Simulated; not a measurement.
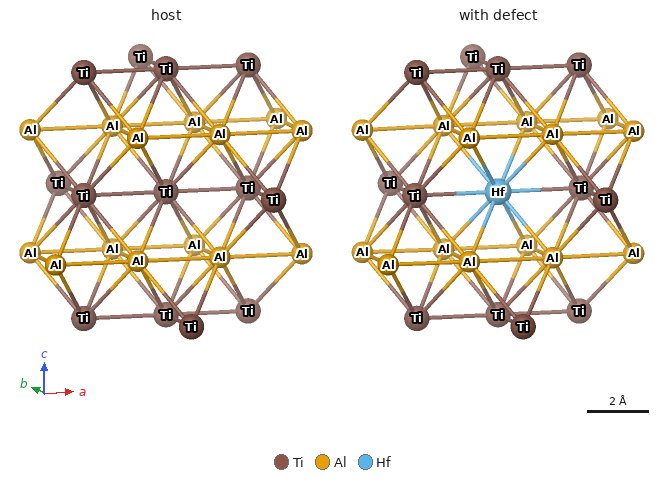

Left: perfect TiAl. Right: the same region with one point defect, after relaxing the atoms in a supercell of 16 sites. Style: ball-and-stick. Shown: the atoms within 5.4 Å of one point, in a slice 5.0 Å thick across the line of sight, slightly off an axis.

All numbers below come from DFT PBE, scalar-relativistic, plane waves, PAW. Set-up: plane-wave cutoff 420 eV; k-point mesh 7 × 7 × 7; occupations gaussian; smearing width 0.1 eV; no spin polarisation. The cell is small and the k-mesh coarse, so the numbers are rough. The axes drawn are those of the host's conventional cell.

Question: Which defect is it?

Answer: A titanium atom is replaced by hafnium.

The charge state of the cell is 0.

Question: What does the relaxation do around it?

Answer: In the host the Ti atom has 4 Ti at 2.82 Å, 8 Al at 2.85 Å; the Hf atom ends with 4 Ti at 2.86 Å, 8 Al at 2.88 Å. Of the host's atoms, a titanium atom moves furthest from its site, by 0.03 Å. Relaxing the atoms from the host's sites lowers the energy by 0.06 eV. At a tolerance of 0.02 Å the relaxed supercell has space group I4/mmm.

Wall-clock times with 16 atoms in the input, where recorded: PBE single point, 24 s; PBE relaxation, 1.8 min. They ran on 4 threads of Intel Xeon at 2.7 GHz. This isn't a like-for-like benchmark. The machines were shared, and the program was a development build.
